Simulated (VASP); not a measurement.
CuI (space group P6_3mc, No. 186). Coordinates: an entry of the Crystallography Open Database, as set up for an electronic-structure calculation.

```cif
data_structure
_symmetry_space_group_name_H-M 'P6_3mc'
_symmetry_Int_Tables_number 186
_cell_length_a 4.3100
_cell_length_b 4.3100
_cell_length_c 7.0900
_cell_angle_alpha 90.000
_cell_angle_beta 90.000
_cell_angle_gamma 120.000
_cell_volume 114.06
loop_
_atom_site_label
_atom_site_type_symbol
_atom_site_symmetry_multiplicity
_atom_site_Wyckoff_symbol
_atom_site_fract_x
_atom_site_fract_y
_atom_site_fract_z
_atom_site_occupancy
I1 I 2 b 0.66667 0.33333 0.88500 1
Cu1 Cu 2 b 0.66667 0.33333 0.50000 1
```

Bonds are taken as Cu–I below 3.1 Å; no other contact counts. Simplification: prune 0- and 1-connected atoms, fold 2-connected ones into links.

What net does this leave?

The result is a uninodal 4-connected, three-periodic net: I and Cu are 4-connected nodes. It is the lon net, known from lonsdaleite, wurtzite and tridymite. It is a single net, without interpenetration.

```json
{"node": "I and Cu", "links": "4", "point symbol": "6^6", "coordination sequence": "4 12 25 44 67 96 130 170 214 264"}
```

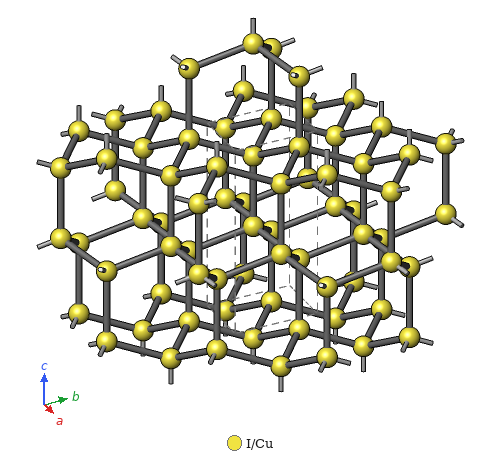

Nodes are coloured by topological kind. Short stubs are edges that leave the cut-out.

Run time: the PBEsol single point behind this (4 atoms in its input) needed 54 s (wall time) on one MPI rank of AMD EPYC 9R45 (Zen 5). Launch command: `mpirun -np 1 vasp_std > vasp.out`. The host was shared with other jobs.
